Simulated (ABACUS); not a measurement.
Single-point calculation at one volume of an equation of state, with input and output: BN (part 2 of 2)

The same run, continued: BN (F-43m, 2 atoms in the cell); Kohn-Sham DFT of a periodic cell, PBE, PseudoDojo NC SR 0.4.1 PBE standard, no spin polarisation (ABACUS 3.10.1); cutoff 1360.57 eV, 13×13×13 k-mesh, fermi-dirac of 0.05 eV. The structure derives from a Materials Project entry. It belongs to a series of runs on one base structure; here: volume scaled by 1.02.

Geometry of the input (Å; fractional positions):
```
0.0000  1.8250  1.8250
1.8250  0.0000  1.8250
1.8250  1.8250  0.0000
N  0.2500  0.2500  0.2500
B  0.0000  0.0000  0.0000
```

### Log, continued
```
 LCAO ALGORITHM --------------- ION=   1  ELEC=   1--------------------------------

 Density error is 0.171232271824
----------------------------------------------------------
     Energy           Rydberg                 eV
----------------------------------------------------------
 E_KohnSham     -26.7327262015       -363.7173994140
 E_Harris       -25.7151860573       -349.8730555100
 E_Fermi        0.9450022837         12.8574156816
----------------------------------------------------------

 LCAO ALGORITHM --------------- ION=   1  ELEC=   2--------------------------------

 Density error is 0.0823257302459
----------------------------------------------------------
     Energy           Rydberg                 eV
----------------------------------------------------------
 E_KohnSham     -26.7777654445       -364.3301897526
 E_Harris       -27.2510049931       -370.7689441326
 E_Fermi        1.0461862354         14.2340939704
----------------------------------------------------------

 LCAO ALGORITHM --------------- ION=   1  ELEC=   3--------------------------------

 Density error is 0.0191182378753
----------------------------------------------------------
     Energy           Rydberg                 eV
----------------------------------------------------------
 E_KohnSham     -26.7887715251       -364.4799351610
 E_Harris       -26.7278967764       -363.6516917149
 E_Fermi        1.0292286495         14.0033741781
----------------------------------------------------------

 LCAO ALGORITHM --------------- ION=   1  ELEC=   4--------------------------------

 Density error is 0.00188270049804
----------------------------------------------------------
     Energy           Rydberg                 eV
----------------------------------------------------------
 E_KohnSham     -26.7888194249       -364.4805868720
 E_Harris       -26.7928341720       -364.5352103090
 E_Fermi        1.0382562900         14.1262015287
----------------------------------------------------------

 LCAO ALGORITHM --------------- ION=   1  ELEC=   5--------------------------------

 Density error is 0.00019939874755
----------------------------------------------------------
     Energy           Rydberg                 eV
----------------------------------------------------------
 E_KohnSham     -26.7888205470       -364.4806021380
 E_Harris       -26.7893108106       -364.4872725172
 E_Fermi        1.0381957150         14.1253773629
----------------------------------------------------------

 LCAO ALGORITHM --------------- ION=   1  ELEC=   6--------------------------------

 Density error is 2.78102464279e-05
----------------------------------------------------------
     Energy           Rydberg                 eV
----------------------------------------------------------
 E_KohnSham     -26.7888205664       -364.4806024030
 E_Harris       -26.7886832130       -364.4787336139
 E_Fermi        1.0381607530         14.1249016806
----------------------------------------------------------

 LCAO ALGORITHM --------------- ION=   1  ELEC=   7--------------------------------

 Density error is 3.16206721067e-06
----------------------------------------------------------
     Energy           Rydberg                 eV
----------------------------------------------------------
 E_KohnSham     -26.7888205671       -364.4806024120
 E_Harris       -26.7888366487       -364.4808212139
 E_Fermi        1.0381776607         14.1251317216
----------------------------------------------------------

 LCAO ALGORITHM --------------- ION=   1  ELEC=   8--------------------------------

 Density error is 1.27685703732e-07
----------------------------------------------------------
     Energy           Rydberg                 eV
----------------------------------------------------------
 E_KohnSham     -26.7888205671       -364.4806024121
 E_Harris       -26.7888212474       -364.4806116683
 E_Fermi        1.0381759610         14.1251085966
----------------------------------------------------------

 LCAO ALGORITHM --------------- ION=   1  ELEC=   9--------------------------------

 Density error is 4.54447822839e-08
----------------------------------------------------------
     Energy           Rydberg                 eV
----------------------------------------------------------
 E_KohnSham     -26.7888205671       -364.4806024121
 E_KS(sigma->0) -26.7888205671       -364.4806024121
 E_Harris       -26.7888203286       -364.4805991669
 E_band         1.7297682294         23.5347041388
 E_one_elec     4.3904844247         59.7356051565
 E_Hartree      3.5959935010         48.9260015850
 E_xc           -8.6872095278        -118.1955492978
 E_Ewald        -26.0880889651       -354.9466598559
 E_entropy(-TS) -0.0000000000        -0.0000000000
 E_descf        0.0000000000         0.0000000000
 E_exx          0.0000000000         0.0000000000
 E_Fermi        1.0381758472         14.1251070474
----------------------------------------------------------

 charge density convergence is achieved
 final etot is -364.48060241 eV
 EFERMI = 14.125107047 eV

 STATE ENERGY(eV) AND OCCUPATIONS    NSPIN == 1
 1/84 kpoint (Cartesian) = 0.0000 0.0000 0.0000 (352 pws)
       1       -9.13934    0.000910332
       2        10.6742    0.000910332
       3        10.6742    0.000910332
       4        10.6742    0.000910332
       5        19.3812    2.02081e-49
       6        19.3812    2.02081e-49
       7        19.3812    2.02081e-49
       8        21.4093    4.89093e-67

 2/84 kpoint (Cartesian) = 0.021075 0.021075 0.021075 (346 pws)
       1       -9.07219     0.00728266
       2        9.92286     0.00728266
       3        10.5235     0.00728266
       4        10.5235     0.00728266
       5        19.5878    2.59375e-50
       6        19.6101    1.66106e-50
       7        19.6101    1.66106e-50
       8        21.8275    9.12690e-70

 3/84 kpoint (Cartesian) = 0.042149 0.042149 0.042149 (352 pws)
       1       -8.66555     0.00728266
       2        8.09953     0.00728266
       3        10.1463     0.00728266
       4        10.1463     0.00728266
       5        19.8782    7.79405e-53
       6        20.1650    2.51441e-55
       7        20.1650    2.51441e-55
       8        22.9063    3.88756e-79

 4/84 kpoint (Cartesian) = 0.063224 0.063224 0.063224 (346 pws)
       1       -7.98800     0.00728266
       2        5.89285     0.00728266
       3        9.68852     0.00728266
       4        9.68852     0.00728266
       5        20.1134    7.05640e-55
       6        20.7525    1.98534e-60
       7        20.7525    1.98534e-60
       8        24.1112    1.33034e-89

 5/84 kpoint (Cartesian) = 0.084299 0.084299 0.084299 (346 pws)
       1       -7.08848     0.00728266
       2        3.68668     0.00728266
       3        9.26655     0.00728266
       4        9.26655     0.00728266
       5        20.3248    1.02903e-56
       6        21.1281    1.08459e-63
       7        21.1281    1.08459e-63
       8        25.0873        0.00000

 6/84 kpoint (Cartesian) = 0.10537 0.10537 0.10537 (349 pws)
       1       -6.07465     0.00728266
       2        1.74479     0.00728266
       3        8.95293     0.00728266
       4        8.95293     0.00728266
       5        20.4923    3.61142e-58
       6        21.2602    7.72139e-65
       7        21.2602    7.72139e-65
       8        25.7398        0.00000

[... levels at 78 further k points ...]

 correction force for each atom along direction 1 is -0.0826983
 correction force for each atom along direction 2 is -0.0317026
 correction force for each atom along direction 3 is -0.0404171
------------------------------------------------------------------------------------------
 TOTAL-FORCE (eV/Angstrom)
------------------------------------------------------------------------------------------
                        N1         0.0000000000         0.0000000000         0.0000000000
                        B1         0.0000000000         0.0000000000         0.0000000000
------------------------------------------------------------------------------------------

----------------------------------------------------------------
 TOTAL-STRESS (KBAR)
----------------------------------------------------------------
       -67.7936797492        -0.0000000000         0.0000000000
        -0.0000000000       -67.7936797492         0.0000000000
        -0.0000000000         0.0000000000       -67.7936797492
----------------------------------------------------------------
 TOTAL-PRESSURE: -67.793680 KBAR

 --------------------------------------------
 !FINAL_ETOT_IS -364.4806024121459131 eV
 --------------------------------------------
```

### File mulliken.txt
```
 0
CALCULATE THE MULLIkEN ANALYSIS FOR EACH ATOM
 Total charge:	8
Decomposed Mulliken populations
0                              Zeta of N              Spin 1
s                                      0              1.7246
s                                      1              0.0159
SUM OVER M+Zeta                                       1.7405

pz                                     0              1.2172
px                                     0              1.1996
py                                     0              1.2173
SUM OVER M                                            3.6341
pz                                     1             -0.0111
px                                     1              0.0009
py                                     1              0.0277
SUM OVER M                                            0.0175
SUM OVER M+Zeta                                       3.6516

dz^2                                   0              0.0255
dxz                                    0              0.0160
dyz                                    0              0.0132
dx^2-y^2                               0              0.0186
dxy                                    0              0.0175
SUM OVER M                                            0.0907
SUM OVER M+Zeta                                       0.0907

SUM OVER M+Zeta+L                                     5.4828

Total Charge on atom:                  N              5.4828


1                              Zeta of B              Spin 1
s                                      0              1.1767
s                                      1             -0.0590
SUM OVER M+Zeta                                       1.1178

pz                                     0              0.2288
px                                     0              0.3324
py                                     0              0.3568
SUM OVER M                                            0.9180
pz                                     1             -0.1685
px                                     1              0.0990
py                                     1              0.0578
SUM OVER M                                           -0.0117
SUM OVER M+Zeta                                       0.9062

dz^2                                   0              0.1107
dxz                                    0              0.0930
dyz                                    0              0.1014
dx^2-y^2                               0              0.0735
dxy                                    0              0.1146
SUM OVER M                                            0.4932
SUM OVER M+Zeta                                       0.4932

SUM OVER M+Zeta+L                                     2.5172

Total Charge on atom:                  B              2.5172
```

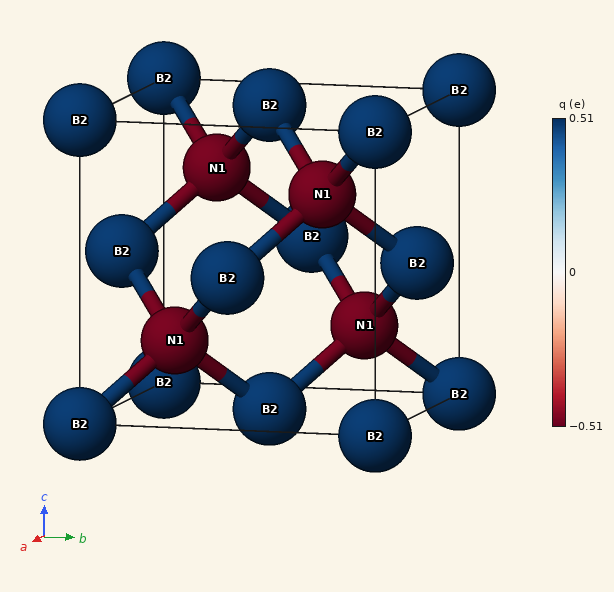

**Figure 1.** Mulliken charges, as the colour of each atom (ball-and-stick view of the cell 4 times as large as that of the calculation, set on its symmetry axes, seen slightly off an axis; atoms are numbered from 1 in the order of the input). By element: N −0.48 and B +0.48 e.

### Summary

```csv
quantity,value
outcome,converged
space group (tolerance 0.01 Å),F-43m (216)
electrons treated,8
free energy,−364.4806 eV
Fermi energy,14.125 eV
gap on the k-point mesh,4.59 eV
pressure,−6.78 GPa
largest force (length of the vector),under 0.001 eV/Å
hardware,"4 threads of INTEL XEON PLATINUM @ 2.10GHz (Emerald Rapids), 24 GiB of memory available, shared host"
```

Points of doubt noted for this run: home made orbitals. The cell is under a tension of 6.8 GPa at this level, so it is not at its volume of zero pressure.
